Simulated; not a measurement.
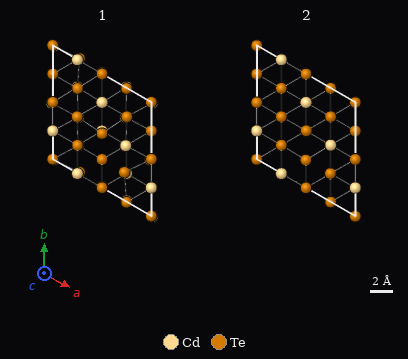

Two geometries of a defect cell of composition Cd$_{15}$Te$_{16}$, drawn at one scale. One is the start of a relaxation, the other its converged end. Style: ball-and-stick. Shown: the cell of the calculation (origin shifted), along the c axis.

Computed with DFT PBEsol, scalar-relativistic, plane waves, PAW. Set-up: plane-wave cutoff 420 eV; k-point mesh 2 × 2 × 2; occupations gaussian; smearing width 0.02 eV; mesh shifted by (0.5, 0.5, 0.5); collinear spin; atoms relaxed in a fixed cell; force threshold 0.03 eV/Å; at most 40 steps.

> Which of the two is the end point?

Structure 1 is the relaxed one. Atoms near the defect were shaken at random by about 0.03 Å in each direction, so part of the fall in energy undoes that. The energy falls by 0.190 eV per cell of the calculation in 3 geometry steps. Largest force component: 0.26 eV/Å at the start, 0.003 eV/Å at the end. The atom that moves furthest is a Te atom (0.28 Å along −b). Largest moves by element: Te 0.28 Å, Cd 0.10 Å. The lattice vectors keep their values. Near-neighbour distances that change, for instance: Cd–Te 2.853 → 2.805 Å, Cd–Te 2.759 → 2.806 Å, Cd–Te 2.811 → 2.839 Å, Cd–Te 2.827 → 2.805 Å. Among the angles between lasting bonds that change: Te–Cd–Te 108.9° → 115.8°, Cd–Te–Cd 110.6° → 104.3°, Te–Cd–Te 110.3° → 115.9°. The run took 7.3 min on 8 threads of Arm Neoverse V1 (shared host), peak memory 11 GiB.
